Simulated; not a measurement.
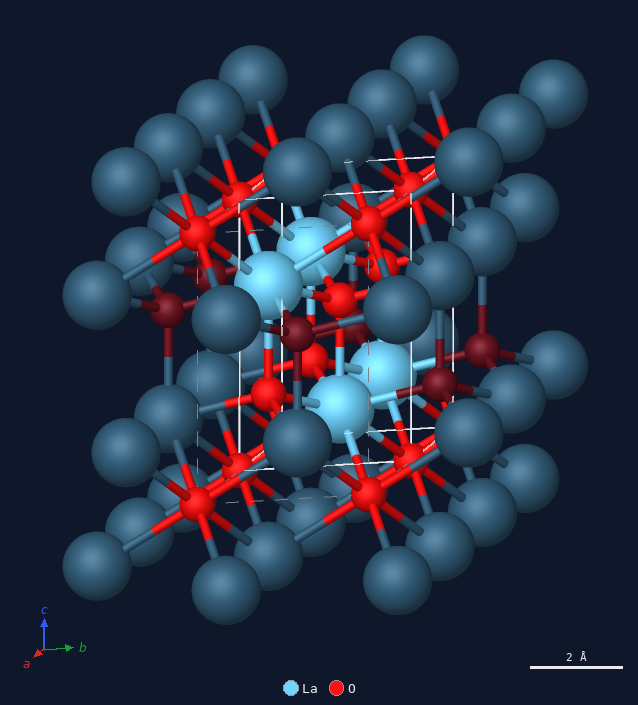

A ball-and-stick rendering, viewed slightly off an axis. A 2×1×1 array of cells is drawn; the simulation cell has the solid edges. The bonded neighbours beyond the faces are included, in fainter colours.

Input file:
```yaml
crystal:
  lattice:
    - [3.9060044228, 0.0, 0.0]
    - [-1.9530022114, 3.3826990575, 0.0]
    - [0.0, 0.0, 6.040949199]
  atoms:
    - { symbol: La, position: [0.6666666667, 0.3333333333, 0.7546156469] }
    - { symbol: La, position: [0.3333333333, 0.6666666667, 0.2453843531] }
    - { symbol: O, position: [0.6666666667, 0.3333333333, 0.3540131933] }
    - { symbol: O, position: [0.3333333333, 0.6666666667, 0.6459868067] }
    - { symbol: O, position: [0.0, 0.0, 0.0] }
kpoints:
  mp_grid: { grid: [6, 6, 4] }
hamiltonian:
  xc: pbesol
scf:
  occupations: { method: fixed }
phonons:
  method: dfpt
  dielectric: true
  qpoints: [[0, 0, 0]]
  rigid_motions: translations
```
Run as:
```sh
dft run input.yaml --threads 2 --pin off --max-ram 20275MiB --backend cpu --events-out ev --progress --plain --runs-dir out
```

Level of theory and settings: DFT, PBEsol, plane waves, PAW, a kinetic-energy cutoff of 420 eV, Brillouin-zone sampling on a 6×6×4 mesh, no spin polarisation.

Is it conducting or gapped at this level?

Answer. An insulator at this level, with a gap of 3.78 eV, indirect; the smallest direct gap is 3.86 eV.

What is the mean of the ε∞ tensor's diagonal?

Answer. ε∞ averages 4.9.

The model was built from a structure listed in the Materials Project. Earlier steps of the study may have refined or changed the cell and positions. It was the input of a calculation with the program.

Timing: the PBEsol phonon run behind this took 79 s on 2 threads of AMD EPYC 7R13 (Zen 3), with a peak memory of 1 GiB. The host was shared with other jobs. The program was a development build.
